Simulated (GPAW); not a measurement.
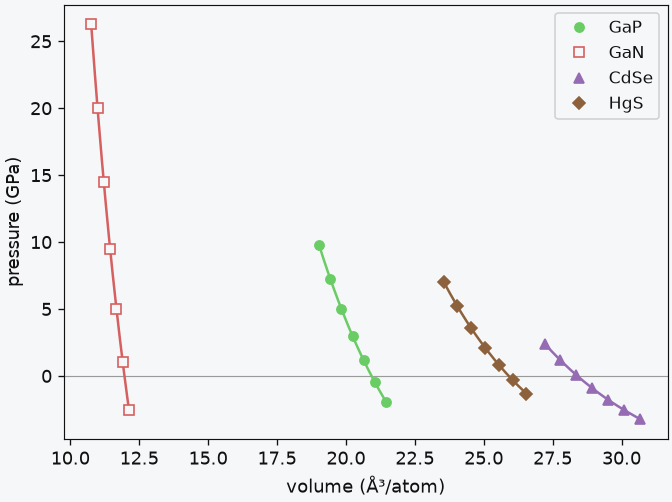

The plot gives the computed pressure against volume, with one curve for each compound, for CdSe, GaN, GaP and HgS (all in space group F-43m (No. 216)).

Computed with GPAW 26.7.0: PAW DFT in plane waves, on a grid or in atomic orbitals, no spin polarisation; energies at scaled volumes of the given cell, shape and fractions fixed, counted from the fit's minimum, third-order Birch-Murnaghan fit. Level: PBE with D3.

- occupations: Fermi–Dirac
- smearing width: 0.05 eV
- potentials: GPAW PAW data sets (gpaw data 1.2.1)

Settings that differ: GaP: wave cutoff 600 eV, k mesh 8×8×8; GaN: wave cutoff 800 eV, k mesh 10×10×10; CdSe: wave cutoff 600 eV, k mesh 6×6×6; HgS: wave cutoff 600 eV, k mesh 6×6×6.

**Order the curves by fitted equilibrium volume, smallest first.**

GaN 12.001, GaP 20.931, HgS 25.927, CdSe 28.397 Å³/atom.

**Order the curves by fitted bulk modulus, smallest first.**

CdSe 50.7, HgS 57.1, GaP 82.6, GaN 189.2 GPa.

**For GaP: how does the pressure vary with volume?**

It falls from 9.77 GPa at volume 19.03 Å³/atom to −1.94 GPa at 21.45 Å³/atom, and changes sign near 20.93 Å³/atom.

Limits of the calculation: spin-orbit coupling left out, heavy elements (HgS).

Time and hardware: 4 timed runs behind this (PBE+D3 equation of state; inputs of 2 atoms) took 28 to 52 s of wall time each, on one thread of various AMD EPYC and Intel Xeon processors. The hosts were shared, so the times are rough.
